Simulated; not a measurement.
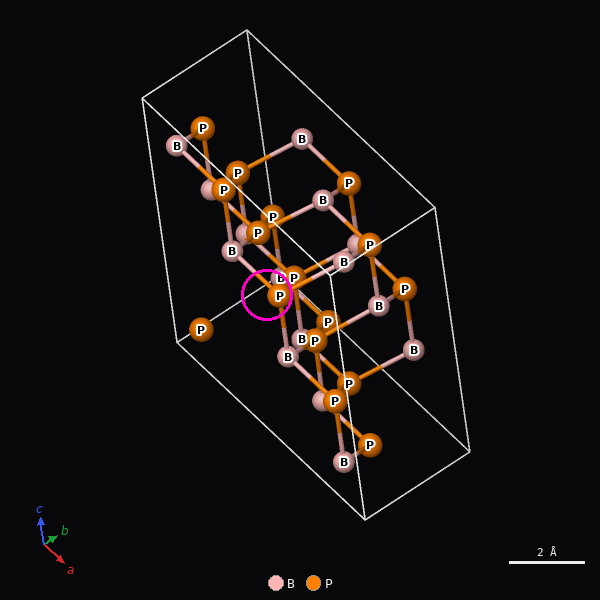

Crystal structure, ball-and-stick style, seen slightly off an axis. The supercell is outlined; an atom on or near a face, edge or corner is repeated at each equivalent position. The host is BP, in a cell of 32 sites, and the cell is neutral. A ring marks the defect's site.

Where does the cell differ from the host, and how?

Answer. A boron vacancy. Around the empty site lie four P at about 2.0 Å.

The numbers come from DFT PBE, scalar-relativistic, plane waves, PAW, using an energy cutoff of 420 eV, a 2×2×2 k-point grid, Gaussian smearing of 0.01 eV, collinear spins.

Is the defect spin-polarised?

Answer. Yes, a net moment of 1.5 μB per cell in this solution.

The atoms were relaxed in the host's cell with the program, DFT PBE, scalar-relativistic, plane waves, PAW.

Time and hardware: a run of the PBE relaxation behind this (31 atoms in its input) took 21 s of wall time on 4 threads of Arm Neoverse V2, with a peak memory of 0.97 GiB. The machine was shared, and the program was a development build.
